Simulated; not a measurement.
# HfS2: the cost of one run

Computed with an electronic-structure code (DFT LDA, scalar-relativistic, plane waves, PAW, and further levels as typed in the inputs, unless a step's input says otherwise).

## Step 1: Starting point

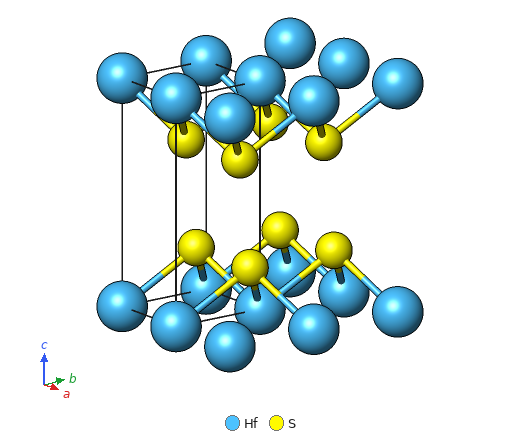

Start, viewed slightly off an axis; hafnium blue, sulfur yellow. 2×2×1 cells are drawn. Atoms on the faces are drawn again on the opposite ones.

Coordinates:

```xyz
3
Lattice="3.6397 0.0000 0.0000 -1.8198 3.1520 0.0000 0.0000 0.0000 6.0556" Properties=species:S:1:pos:R:3 pbc="T T T"
Hf    0.0000    0.0000    0.0000
S     1.8198    1.0507    4.6262
S     0.0000    2.1014    1.4294
```

The structure rests on an entry of the Materials Project (structure only); cell or positions may have been set otherwise for this series.

## Step 2: Relaxing cell and atoms: HfS2, no spin, 2 GPa

Input file input.yaml:

```yaml
crystal:
  lattice:
    - [3.63966418, 0.0, 0.0]
    - [-1.81983209, 3.1520416411, 0.0]
    - [0.0, 0.0, 6.05556247]
  atoms:
    - { symbol: Hf, position: [0.0, 0.0, 0.0] }
    - { symbol: S, position: [0.6666666667, 0.3333333333, 0.76395205] }
    - { symbol: S, position: [0.3333333333, 0.6666666667, 0.23604795] }
scf:
  occupations: { method: fixed }
output:
  forces: true
  stress: true
  eigenvalues: true
  write_density: true
  write_potential: true
  elf: true
  volumetric_format: npy
kpoints:
  mp_grid: { grid: [12, 12, 8] }
hamiltonian:
  xc: lda
relax:
  f_tol: 0.002
  max_steps: 60
  cell: { stress_tol: 0.02, p_target: 2 }
```

Run with:

```bash
dft run input.yaml --threads 4 --pin off --max-ram 12288MiB --backend cpu --events-out ev --progress --plain --runs-dir out
```

What time and memory should one allow on 4 threads of Intel Xeon Platinum 8375C at 2.90GHz (Ice Lake), shared host?

About 30 s, with a peak of 0.57 GiB.
